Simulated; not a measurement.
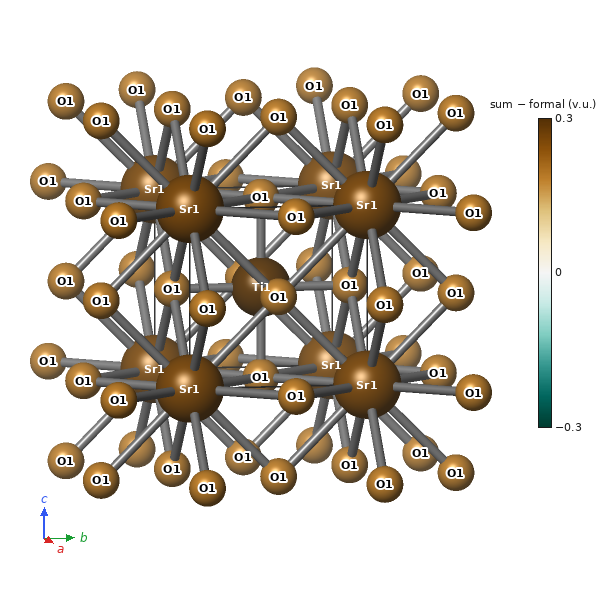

Atoms of SrTiO$_{3}$ (Pm-3m) coloured by their computed bond-valence sum less the size of their formal valence (view slightly off an axis).

Bond valence s = exp((R0 − d)/b), R0 fitted to published crystal structures with b = 0.37 Å, summed over all anions within 5 Å; R0 in Å: Sr2+–O 2.105; Ti4+–O 1.801.

The cell is taken from the geometry relaxed with DFT, LDA, plane waves, PAW.

```
CELL_PARAMETERS angstrom
3.85423 0.00000 0.00000
0.00000 3.85423 0.00000
0.00000 0.00000 3.85423
ATOMIC_POSITIONS crystal
Sr 0.00000 0.00000 0.00000
Ti 0.50000 0.50000 0.50000
O 0.50000 0.00000 0.50000
O 0.50000 0.50000 0.00000
O 0.00000 0.50000 0.50000
```

Site labels: Sr1 at 0.000, 0.000, 0.000; Ti1 at 0.500, 0.500, 0.500; O1 at 0.500, 0.000, 0.500.

**Give the sums of all sites.**

```tsv
site	x, y, z	formal valence	bond-valence sum	difference
Sr1	0.000, 0.000, 0.000	+2	2.26	0.26
Ti1	0.500, 0.500, 0.500	+4	4.29	0.29
O1	0.500, 0.000, 0.500	−2	2.19	0.19
```

**Is the structure strained by this measure?**

The global instability index (root mean square of the differences over all atoms) is 0.23 v.u.: above 0.2, which by the usual rule of thumb marks a strained structure, or a parameter that doesn't suit the bond. Cells relaxed with LDA tend to have short bonds, which raises the sums.

The LDA relaxation behind this (5 atoms in its input) took 3.3 s on 4 threads of Arm Neoverse V1, with a peak memory of 0.36 GiB. Command: `dft run input.yaml --threads 4 --pin off --max-ram 5529MiB --backend cpu --events-out ev --progress --plain --runs-dir out`. The host was shared, and the program was a development build.
